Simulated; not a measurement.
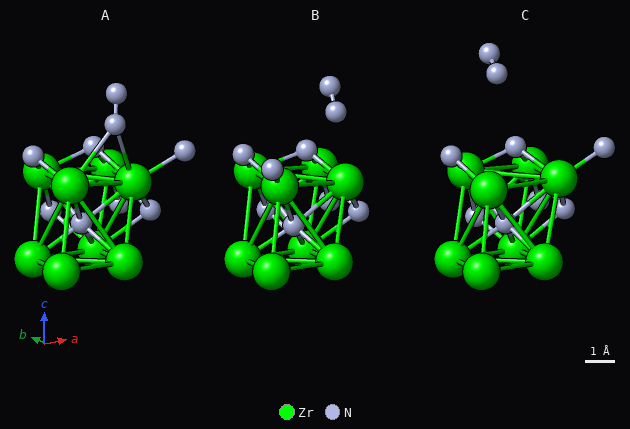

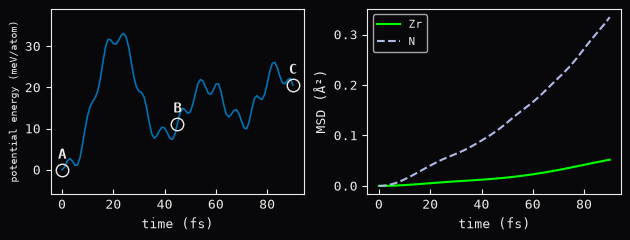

Molecular dynamics of N on ZrN(111) (17 atoms in the cell), 90 fs long. It starts from the last geometry of an earlier run, with fresh velocities. Frames (A at 0 fs, B at 45 fs, C at 90 fs) and the history of the run. The picture is a ball-and-stick view of the simulation cell, with the vacuum cut short, seen slightly off an axis. Atoms that leave the cell re-enter on the other side. Bonds to atoms that aren't drawn are left out.

These are results of an electronic-structure code, DFT PBE, scalar-relativistic, plane waves, PAW, not measurements. Run with plane-wave cutoff 420 eV; k-point mesh 2 × 2 × 1; Fermi-Dirac smearing 0.05 eV; spin collinear; low-accuracy preset; 4 atoms held fixed; Nosé-Hoover thermostat (NVT); set temperature 750 K; time step 1 fs; thermostat time 100.0 fs.

Question: What do the frames and curves show?

Answer: In the second half of the run the atoms are, in the root-mean-square, this far from where they began (common drift taken out): N 0.46 Å, Zr 0.18 Å. The run lasts only 90 fs, too short to tell vibration from diffusion. The mean temperature in the second half is 635 K (standard deviation 38 K). The potential energy in the second half lies on average 17.7 meV per atom above the first frame. The conserved quantity stays between −0.013 and 0.25 meV per atom of its start. A straight-line fit has a slope that amounts to +0.031 meV per atom over 90 fs (under 0.1 % of the mean kinetic energy), its mean offset in the second half is 0.2 %, and the ripple about the line is 0.9 % of the kinetic energy's fluctuation. With a drift under 2 % and a ripple under 7 %, the integration is accurate.

Limits of the set-up: the k-point mesh may be coarse for a cell with partly filled bands; the program's low-accuracy preset was used; the periodic images lie only 6.5 Å apart, so the values are limited by the cell's size.

PAW datasets: the set soft_1.

Run time: the PBE dynamics run behind this (17 atoms in its input) took 22 min of wall time on 2 threads of Intel Xeon 6975P-C (Granite Rapids), with a peak memory of 1.2 GiB. The command was `dft run input.yaml --threads 2 --pin off --max-ram 5120MiB --backend cpu --events-out ev --progress --plain --runs-dir out`. The host was shared, and the program was a development build.
